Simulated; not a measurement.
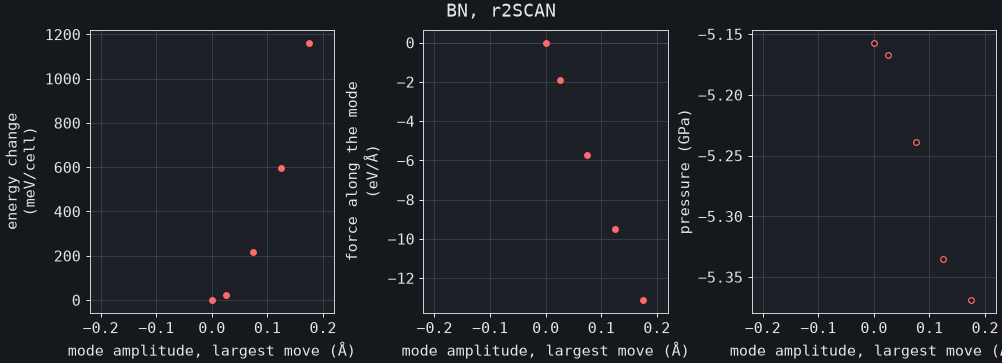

Plotted: energy change, force along the mode and pressure against mode amplitude for BN, space group F-43m (No. 216).

Starting cell:
```xyz
4
Lattice="0.0000 -1.8130 -1.8130 0.0000 1.8130 -1.8130 3.6260 0.0000 0.0000" Properties=species:S:1:pos:R:3 pbc="T T T"
B     1.8130    0.0000   -1.8130
B     0.0000    0.0000    0.0000
N     0.9065    0.9065   -0.9065
N     2.7195   -0.9065   -0.9065
```

Displacement pattern for amplitude 1 (x, y, z for each atom, in the order of the cell):
| atom | x | y | z |
| --- | --- | --- | --- |
| B1 | 0.00 | 1.00 | 0.00 |
| B2 | 0.00 | −1.00 | 0.00 |
| N3 | 0.00 | 0.00 | 0.83 |
| N4 | 0.00 | 0.00 | −0.83 |

How it was computed, with an electronic-structure code: a normal mode of the cell frozen into a crystal at growing amplitude, by plane-wave density functional theory with PAW datasets, free energies less that of the undisturbed cell, pressure positive in compression; scalar-relativistic. Level: r2SCAN, no spin polarisation.

```
       setting                   value
   wave cutoff                  500 eV
        k mesh                 10×10×6
   occupations                Gaussian
smearing width                 0.05 eV
       k shift  (0, 0, 0) (mesh steps)
         start                as given
```

The points at mode amplitude −0.15, −0.05, 0.1 and 0.2 follow from computed ones by symmetry.

The points at mode amplitude −0.200 Å, −0.150 Å, −0.100 Å, −0.050 Å, 0.050 Å, 0.100 Å, 0.150 Å and 0.200 Å are left out of the plot. What values does the calculation give there?

| mode amplitude, largest move (Å) | energy change (meV/cell) | force along the mode (eV/Å) | pressure (GPa) |
| --- | --- | --- | --- |
| −0.200 | 1512.7 | 14.9 | −5.325 |
| −0.150 | 857.0 | 11.3 | −5.367 |
| −0.100 | 382.8 | 7.6 | −5.289 |
| −0.050 | 96.0 | 3.8 | −5.196 |
| 0.050 | 96.0 | −3.8 | −5.196 |
| 0.100 | 382.8 | −7.6 | −5.289 |
| 0.150 | 857.0 | −11.3 | −5.367 |
| 0.200 | 1512.7 | −14.9 | −5.325 |

Note: reference crystal is not relaxed.

Cost: 9 of the runs behind this (r2SCAN single point; inputs of 4 atoms) took 5.8 to 9.9 s of wall time each (median 7 s), on 2 threads of Intel Xeon at 2.5 GHz (Skylake/Cascade Lake). Launch command: `dft run input.yaml --threads 2 --pin off --max-ram 5120MiB --backend cpu --events-out ev --progress --plain --runs-dir out`. The hosts were shared, so the times are rough. The program was a development build.
